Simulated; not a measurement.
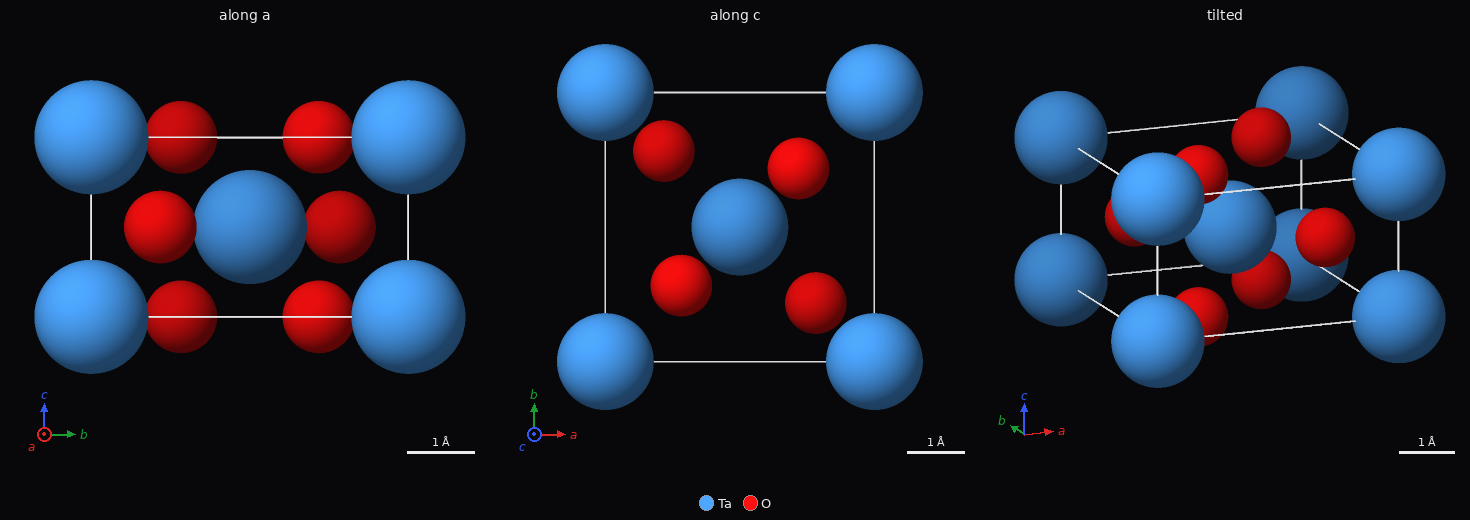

An orthographic spheres-only view of the structure, along the a axis, along the c axis and slightly off an axis. The edges of the conventional unit cell are marked.

Chemical formula TaO2. The symmetry is that of P4_2/mnm (No. 136), on a primitive tetragonal lattice. Its structure type: rutile. There are 6 atoms in the cell: 2 Ta, 4 O. Ta is coordinated by six O and two Ta (about 1.9 to 2.0 Å to O, 2.7 Å to Ta). Around each O lie three Ta at about 1.9 to 2.0 Å. Not all metal-metal contacts are counted.

Starting structure: a structure listed in the Materials Project. It was relaxed at fixed volume with DFT r2SCAN, scalar-relativistic, plane waves, PAW.

At this level of theory the cell isn't at rest (compressed, at 47 GPa), so its distances can differ from those at equilibrium, the more so the softer the solid.

The r2SCAN fixed-volume relaxation behind this (6 atoms in its input) took 78 s (wall time) on one thread of Intel Xeon Platinum 8488C (Sapphire Rapids), with a peak memory of 0.66 GiB. The host was shared, so the time is rough. The program was a development build.
